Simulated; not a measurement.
## Electronic structure of Li in real space

```xyz
4
Lattice="2.6657 0.0000 0.0000 -1.3328 2.3085 0.0000 0.0000 0.0000 8.7698" Properties=species:S:1:pos:R:3 pbc="T T T"
Li    0.0000    0.0000    0.0000
Li    0.0000    1.5390    2.1925
Li    0.0000    0.0000    4.3849
Li    1.3328    0.7695    6.5774
```

Space group P6₃/mmc; a cell that goes back to a database of computed crystals (as listed there, or changed since), not necessarily the ambient phase; computed pressure about 12 GPa in this cell.

Theory: DFT r2SCAN, scalar-relativistic, plane waves, PAW.

In a PAW calculation such maps are meaningful between the atoms, not at the nuclei.

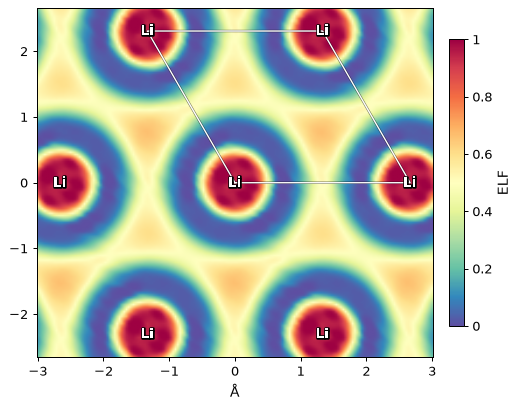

Figure 1. ELF on the (001) plane of the conventional cell.

**Interpret the plot.**

- Atoms in the plane: Li.
- Li–Li (2.67 Å): the ELF reaches about 0.50 near the midpoint.
- The features right at Li lie inside the PAW spheres, where the map follows smoothed inner orbitals and isn't to be read closely.

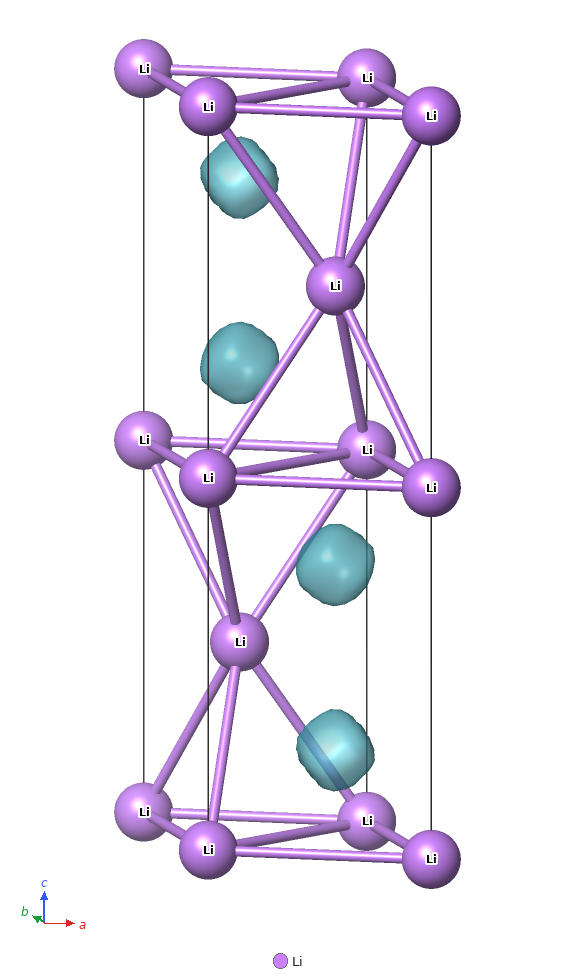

Figure 2. Isosurface of the ELF at 0.75 (cyan), seen slightly off an axis. Only the valence region is drawn (cores and ρ < 0.01 e/Å³ removed). Sticks mark near contacts.

**What do the ELF domains correspond to?**

The surface consists of four pockets between the atoms, centred on no nucleus (multi-centre or interstitial), counted in one cell of 4 atoms. Any copies at cell faces, edges or corners count once. There are no localised bonds or lone pairs at this value.

**Metal or insulator at this level of theory?**

It is metallic or semimetallic at this level of theory: no gap opens.

Timing: the run behind this (4 atoms in its input) took 68 s of wall time on one thread of Arm Neoverse N1, with a peak memory of 0.42 GiB. The command was `dft run input.yaml --threads 1 --pin off --max-ram 2560MiB --backend cpu --events-out ev --progress --plain --runs-dir out`. The host was shared, and the program was a development build.
